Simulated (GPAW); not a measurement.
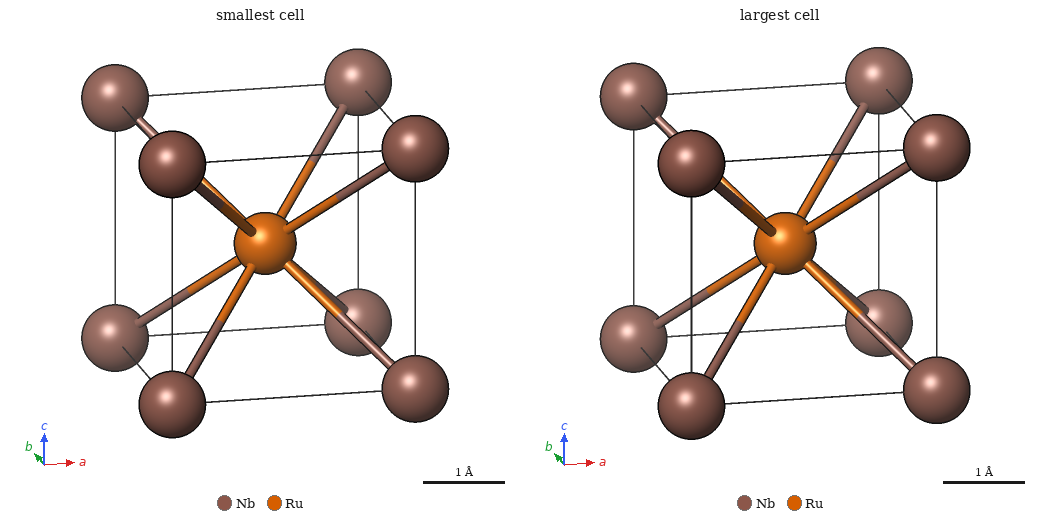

NbRu, caesium chloride (CsCl, B2) type, space group Pm-3m (No. 221), relaxed (cell and atoms, zero pressure) with five choices of dispersion term on top of PBEsol; the smallest and the largest of the relaxed conventional cells are drawn to one scale (sticks follow a distance rule). The start was a structure as deposited in the Crystallography Open Database.

Alike in all runs: GPAW 26.7.0; functional PBEsol; potentials PAW data sets generated in the run's folder for this functional; cutoff 600 eV; k mesh 8 × 8 × 8 on the run's cell of 2 atoms; occupations fermi-dirac, width 0.05 eV; no spin polarisation; no spin-orbit coupling. All runs are metallic.

| level | volume (Å³/atom) | a (Å) |
| --- | --- | --- |
| D3(BJ) | 15.00 | 3.107 |
| D4 | 15.29 | 3.127 |
| none | ? | ? |
| D3(BJ)-ATM | 15.10 | 3.114 |
| D3 | 15.07 | 3.112 |

What does none give?

Volume 15.43 Å³/atom; a 3.137 Å. That is the largest volume of all.

Order the levels by the relaxed volume, smallest first.

D3(BJ) (15.00 Å³/atom), D3 (15.07 Å³/atom), D3(BJ)-ATM (15.10 Å³/atom), D4 (15.29 Å³/atom), none (15.43 Å³/atom). Rows within a few tenths of a per cent can't be told apart.

Caveat: later steps reuse the first step's grids; pairwise dispersion terms can overbind metals strongly.

Run times: 5 timed runs behind this (inputs of 2 atoms) needed 81 to 83 s of wall time each (median 82 s), on one thread of Arm Neoverse V1. For example: PBEsol cell relaxation, 81 s; PBEsol+D3(BJ) cell relaxation, 81 s; PBEsol+D3 cell relaxation, 82 s; PBEsol+D4 cell relaxation, 83 s. This isn't a like-for-like benchmark. The hosts were shared with other jobs.
